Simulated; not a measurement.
# Molecular dynamics, with input and output: MgO (part 3 of 3)

MgO (16 atoms in the cell); DFT LDA, scalar-relativistic, plane waves, PAW, no spin polarisation; cutoff 420 eV, 2×2×2 k-mesh, Fermi–Dirac smearing of 0.05 eV. The structure derives from an entry of the Crystallography Open Database. It belongs to a series of runs on one base structure; here: dynamics from the start.

Geometry of the input (Å; fractional positions):
```
0.0000  3.8950  3.8950
3.8950  0.0000  3.8950
3.8950  3.8950  0.0000
Mg 0.0000  0.0000  0.0000
O  0.2500  0.2500  0.2500
Mg -0.0000  0.0000  0.5000
O  0.2500  0.2500  0.7500
Mg -0.0000  0.5000  0.0000
O  0.2500  0.7500  0.2500
Mg -0.0000  0.5000  0.5000
O  0.2500  0.7500  0.7500
Mg 0.5000  -0.0000  0.0000
O  0.7500  0.2500  0.2500
Mg 0.5000  0.0000  0.5000
O  0.7500  0.2500  0.7500
Mg 0.5000  0.5000  0.0000
O  0.7500  0.7500  0.2500
Mg 0.5000  0.5000  0.5000
O  0.7500  0.7500  0.7500
```

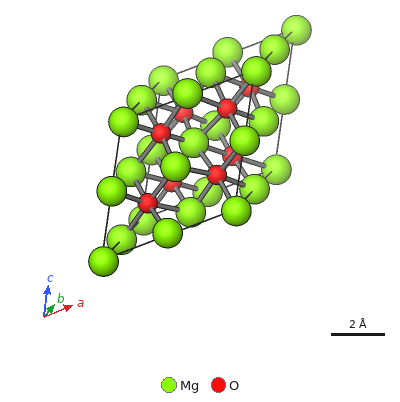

The geometry at step 173 of the log (ball-and-stick view of the cell of the calculation, seen slightly off an axis).

**Trajectory as extended XYZ, continued**
```
16
Lattice="0.0000 3.8950 3.8950 3.8950 0.0000 3.8950 3.8950 3.8950 0.0000" Properties=species:S:1:pos:R:3:forces:R:3 step=96 time_fs=96.0 energy=-19674.19255 temperature=983.5
Mg    0.0148   -0.0023    0.1546    0.7864  -0.7797  -1.9613
O     1.9938    1.7831    1.9499   -1.5636   3.1794   0.0051
Mg    1.8738    1.9225    0.0029    1.0775   0.1659   0.4889
O     3.9207    3.8684    1.9669   -0.3792  -0.5920  -1.0196
Mg    2.0836   -0.0382    2.0676   -1.2795  -0.8056  -1.7304
O     3.9106    1.8573    3.9179   -0.7588   2.2819  -0.9496
Mg    3.8467    1.8273    1.9682    1.1750   2.4109   0.0098
O     5.9657    3.9320    3.8778   -2.6067  -0.3149   0.8426
Mg   -0.0309    1.9868    1.8493    1.0869  -0.3481   1.7240
O     1.9542    3.8520    3.9964    0.2804   1.7727  -1.0565
Mg    1.8463    3.9193    1.8118    3.2657  -0.8919   1.6503
O     3.8377    5.8526    3.8943    0.8945   0.9928   0.0033
Mg    1.9100    2.0929    3.8787    0.4371  -3.1740   0.1011
O     4.0095    3.9115    5.8930   -2.3693  -1.6978  -0.6778
Mg    3.8271    4.0652    3.6838    0.9147  -2.6114   3.7970
O     5.8846    5.8090    5.9116   -0.9610   0.4117  -1.2269
16
Lattice="0.0000 3.8950 3.8950 3.8950 0.0000 3.8950 3.8950 3.8950 0.0000" Properties=species:S:1:pos:R:3:forces:R:3 step=115 time_fs=115.0 energy=-19675.09192 temperature=1446.8
Mg    0.0789   -0.1546   -0.0103   -1.2819   3.0560   1.0425
O     1.9299    1.9774    1.9117    0.7078  -1.0023  -0.0104
Mg    1.9467    1.8759   -0.0111    0.5080   1.5943  -0.0472
O     3.7102    3.9576    1.8992    4.7387  -0.3808   0.7835
Mg    1.9502   -0.0344    1.9968   -1.1796   1.5478  -0.5037
O     3.9044    1.9134    3.9007   -0.3978   0.2963   0.4437
Mg    3.9216    1.9618    2.0622   -0.6719  -0.0612  -2.0531
O     5.7218    3.9499    3.8957    1.8271  -1.3722  -0.5462
Mg    0.0288    2.0760    1.9075   -1.1207  -3.4225   0.3446
O     1.9849    3.9382    3.9061   -0.4560  -1.4542  -0.0585
Mg    1.9919    3.8550    1.8696   -2.7995   1.6998   0.7566
O     4.0046    5.8388    3.9008   -2.3004  -0.9186   0.1446
Mg    1.9598    1.9549    3.8083    0.7701  -0.1825   1.6425
O     3.8699    3.8765    5.9012    0.4647   1.6171  -0.5563
Mg    3.8658    3.9044    3.9507    0.0462   0.3350  -1.0772
O     5.7857    5.9221    5.8542    1.1452  -1.3520  -0.3054
16
Lattice="0.0000 3.8950 3.8950 3.8950 0.0000 3.8950 3.8950 3.8950 0.0000" Properties=species:S:1:pos:R:3:forces:R:3 step=135 time_fs=135.0 energy=-19674.01771 temperature=893.7
Mg   -0.0055    0.0239   -0.1055    0.2727  -0.7040   1.2293
O     1.9310    2.0535    1.9037   -0.2803  -0.6818   0.8309
Mg    2.0724    1.9858   -0.0195   -2.8564  -1.6942  -0.0669
O     4.0098    3.9225    2.0000   -5.2073  -0.7998  -0.5397
Mg    1.7773    0.1049    1.8351    6.1502  -0.9366   0.5518
O     3.8654    1.9744    3.9105    1.5241  -1.5019   0.0790
Mg    3.9289    2.0956    1.9258   -0.5875  -1.9129   0.4977
O     5.8369    3.7646    3.8477    0.1617   2.5024   0.6240
Mg   -0.0235    1.8157    2.0274    0.7022   3.3528  -0.9629
O     1.9331    3.8590    3.8276   -0.1776   0.2851   1.3997
Mg    1.9501    3.9812    2.0211   -0.4029  -1.9008  -1.5988
O     3.8565    5.7434    3.9168    2.4374   1.1449  -0.3007
Mg    2.0364    1.7590    3.9020   -2.0094   2.1526  -1.4857
O     3.7736    4.0583    5.8721    0.8683  -1.5266   0.1311
Mg    3.8929    3.7889    4.0852   -0.1140   1.2317  -1.9588
O     5.8794    5.8221    5.7423   -0.4811   0.9890   1.5700
16
Lattice="0.0000 3.8950 3.8950 3.8950 0.0000 3.8950 3.8950 3.8950 0.0000" Properties=species:S:1:pos:R:3:forces:R:3 step=154 time_fs=154.0 energy=-19674.94426 temperature=1370.7
Mg   -0.0109    0.0873   -0.0093    0.4898  -2.0431   0.7716
O     1.9190    1.9540    2.0116    0.5454   0.1743  -1.4973
Mg    1.9212    1.9596   -0.0388    2.1448   0.5090   0.5099
O     3.7659    3.8346    1.9882    1.7357   1.1900   0.1538
Mg    2.0816    0.0997    1.8184   -2.9294  -1.9838   2.7902
O     4.0439    1.8866    3.9635   -3.0810   1.9277  -0.6309
Mg    3.8588    1.9965    1.8397    0.9133   0.0909   1.8613
O     5.9675    3.9013    3.8965   -2.7654  -0.6832  -0.1947
Mg    0.0006    1.8936    2.0161   -0.0197   0.1135  -0.9072
O     1.8700    3.8067    3.9221    1.5255   1.0700  -0.8625
Mg    1.8475    3.9307    1.9972    1.6406  -0.5370  -0.6612
O     3.9775    5.8529    3.8811   -2.4211  -0.7622   0.2761
Mg    1.8992    1.8553    3.8807    1.9599   1.1436   1.0068
O     3.8945    3.9461    5.8436    0.4692  -0.3282  -0.3996
Mg    3.8638    3.8257    3.9330    0.8684   0.0559  -1.3819
O     5.9012    5.8737    5.8706   -1.0759   0.0626  -0.8343
16
Lattice="0.0000 3.8950 3.8950 3.8950 0.0000 3.8950 3.8950 3.8950 0.0000" Properties=species:S:1:pos:R:3:forces:R:3 step=173 time_fs=173.0 energy=-19674.36233 temperature=1070.8
Mg    0.0600   -0.0602    0.1700   -0.3621   1.5044  -3.3746
O     1.9813    1.8674    1.9133   -0.6477   0.3566   0.8585
Mg    1.9226    1.9351    0.0073   -0.5872   0.2295  -0.1614
O     3.7886    3.9418    1.9164    1.3451  -0.2771  -0.0897
Mg    2.1112   -0.0942    2.0968   -0.9761   2.6724  -1.9868
O     3.7883    2.0271    3.8869    1.7486  -1.9697  -0.1559
Mg    3.8837    1.8613    1.9724   -0.2634  -0.0680  -0.6034
O     5.6885    4.0010    3.9119    3.4278  -0.8858   0.0417
Mg    0.0402    2.0015    1.9019   -0.7108  -1.6696   0.5328
O     2.0200    3.9558    3.9131   -1.6854  -0.6701  -0.1626
Mg    1.9480    3.7923    1.8915   -0.5039   1.7292   0.7557
O     3.8051    5.8614    3.8796    1.3766   0.4297  -0.1846
Mg    1.9391    2.0795    3.9316   -0.9536  -1.8187  -0.2202
O     3.9945    3.8128    5.7484   -1.2348   1.6775   1.7351
Mg    3.9147    3.9077    3.6801   -1.3486   0.7420   3.4434
O     5.7297    5.9314    5.8817    1.3754  -1.9821  -0.4281
16
Lattice="0.0000 3.8950 3.8950 3.8950 0.0000 3.8950 3.8950 3.8950 0.0000" Properties=species:S:1:pos:R:3:forces:R:3 step=192 time_fs=192.0 energy=-19675.06745 temperature=1433.4
Mg    0.0557   -0.0403   -0.0307   -0.6789   0.9478   1.1253
O     1.9515    1.8834    1.9381   -0.0557   1.2398   0.6494
Mg    1.8989    1.9592    0.0346   -0.0683  -0.0477  -0.4589
O     4.0553    3.9683    1.8934   -2.4305  -1.7406   0.6352
Mg    1.9661   -0.0518    2.1179    0.4078   0.2929  -2.0821
O     3.7948    1.9012    3.8311    1.1609   1.6512   1.2971
Mg    3.8934    1.7802    2.0204   -0.2649   2.6506  -1.8053
O     5.8745    3.9069    3.9641   -1.1384  -0.0629  -0.7637
Mg   -0.0160    1.9539    1.8429    0.2887   0.2932   0.8156
O     1.9447    3.9687    3.8563    0.7450  -0.7948   0.2628
Mg    2.0520    3.8512    1.8837   -0.5713  -0.4358   1.3905
O     3.8297    5.9047    3.8627    0.7851  -0.6931   0.4966
Mg    1.8918    2.0974    3.9626    0.2424  -1.8050  -1.3769
O     3.8574    3.8675    5.9044    0.8010  -1.3306  -2.1981
Mg    3.8656    4.0511    3.8076    0.4759  -2.0293   1.1278
O     5.8103    5.7274    5.8203    0.3013   1.8642   0.8847
16
Lattice="0.0000 3.8950 3.8950 3.8950 0.0000 3.8950 3.8950 3.8950 0.0000" Properties=species:S:1:pos:R:3:forces:R:3 step=212 time_fs=212.0 energy=-19674.55831 temperature=1172.1
Mg   -0.0172    0.0808   -0.1638    0.6362  -1.3473   1.4179
O     1.9103    2.0362    2.0405    0.4665  -2.3340  -1.9716
Mg    1.9046    1.9849   -0.0044    1.9379  -0.2154   0.0953
O     3.8825    3.7481    2.0727    1.4333   3.7591  -1.0168
Mg    1.8937    0.0561    1.8409   -0.0652  -1.1398   2.1894
O     4.0017    1.9901    3.9308   -2.5233  -1.3136  -0.8626
Mg    3.8714    1.9931    1.8807    0.7420  -1.7495   1.4065
O     5.9234    3.8485    3.9344   -0.9525   1.2848  -0.4924
Mg   -0.0217    1.8955    1.9207    0.6346  -0.0272   0.9278
O     1.9383    3.8392    3.8923   -0.5818   1.1526   0.1780
Mg    2.0522    3.8944    2.0179   -1.5701   0.3828  -1.1070
O     3.9460    5.8461    3.9170   -1.6074   0.1292  -0.7076
Mg    1.8937    1.8712    3.8715    1.6038   0.7129   1.4333
O     3.8538    3.8319    5.7310    0.4591   1.5002   4.9232
Mg    3.8588    3.9346    4.0607    1.0831  -0.8212  -5.6008
O     5.9234    5.8213    5.8781   -1.6964   0.0263  -0.8126
16
Lattice="0.0000 3.8950 3.8950 3.8950 0.0000 3.8950 3.8950 3.8950 0.0000" Properties=species:S:1:pos:R:3:forces:R:3 step=231 time_fs=231.0 energy=-19674.35066 temperature=1065.3
Mg   -0.0276    0.0322   -0.0178    0.2857  -0.9257   1.1719
O     1.9641    1.8822    1.8573   -0.3023   2.2421   1.4956
Mg    2.0650    1.9768   -0.0306   -3.0854  -0.6136   0.0151
O     3.7938    4.0291    2.0114    0.2270  -3.4718  -1.5903
Mg    1.9148    0.0303    1.8561    0.9389  -0.0654   0.6347
O     3.8360    1.8969    3.8948    2.5462   0.7310   0.4969
Mg    3.9256    2.0579    1.8971   -1.2445  -1.0363   0.3344
O     5.7799    3.8976    3.7980    1.1872  -1.1760   1.4967
Mg    0.0396    1.8795    2.0842   -0.2667   3.2668  -2.2837
O     1.9073    3.9075    3.8999    0.7035  -0.8761  -0.2501
Mg    1.8569    3.9286    2.0365    1.1943  -0.3952  -1.2424
O     3.8334    5.8039    3.8954    2.8384   0.6054   0.8713
Mg    2.0747    1.7969    3.9077   -3.4037   2.7521  -0.4174
O     3.9314    4.0153    5.9524   -1.3355  -1.9091  -2.6591
Mg    3.9568    3.7244    3.8688   -1.8871   2.4138   1.7403
O     5.7711    5.9604    5.8174    1.6039  -1.5419   0.1863
16
Lattice="0.0000 3.8950 3.8950 3.8950 0.0000 3.8950 3.8950 3.8950 0.0000" Properties=species:S:1:pos:R:3:forces:R:3 step=250 time_fs=250.0 energy=-19674.87351 temperature=1333.8
Mg    0.0037   -0.1060    0.1555   -0.3511   1.8403  -3.5954
O     1.9720    2.0093    1.9079   -0.1591  -0.9230   0.5973
Mg    1.9446    1.8853   -0.0430    0.9360  -0.0055   0.4358
O     3.8672    3.9658    1.8558    0.5599  -0.3704   4.0934
Mg    2.0069    0.0015    2.0061   -2.6882   0.6393  -0.7462
O     3.9665    1.8814    3.9134   -1.5276   0.5977  -0.2793
Mg    3.8703    1.9409    1.9787    0.3814   0.2331  -0.2736
O     5.8139    3.7932    3.9153    0.1206   1.2107  -0.7821
Mg    0.0512    2.1294    1.9953   -0.5950  -4.1565  -0.7165
O     1.9845    3.8654    3.8179   -0.4247   1.0815   0.8850
Mg    1.7902    3.9312    1.8842    2.0959   0.2401   0.3662
O     4.0603    5.8264    3.9406   -3.2546  -1.0400  -0.6382
Mg    1.9511    2.0368    3.8998    2.0614  -2.4699  -0.3061
O     3.7855    3.9042    5.8978    2.0501   1.3296  -0.5156
Mg    3.8668    3.8102    3.7773    0.7720   1.3732   0.6193
O     5.8548    5.8394    5.7989    0.0230   0.4197   0.8560
```

**Summary**

| quantity | value |
| --- | --- |
| outcome | finished |
| mean temperature over the second half | 1192 K |
| trajectory | 250 steps, 250 fs |
| ensemble | nve |
| temperature in the input | 2400.0 K |
| time step | 1 fs |
| space group of the start (tolerance 0.01 Å) | Fm-3m (225) |
| electrons treated | 128 |
| potential energy (free energy of the electrons) (last step) | −19674.8735 eV |
| Fermi energy (last step) | 14.703 eV |
| largest force (length of the vector) (last step) | 4.260 eV/Å |
| hardware | 1 thread of Arm Neoverse V1, 24 GiB of memory available, shared host |
| wall time | 9 min |
| peak memory | 0.4 GiB |

**Notes**

The k-point mesh may be coarse for a cell of this size, so the results may not be converged. So short a trajectory is not equilibrated.
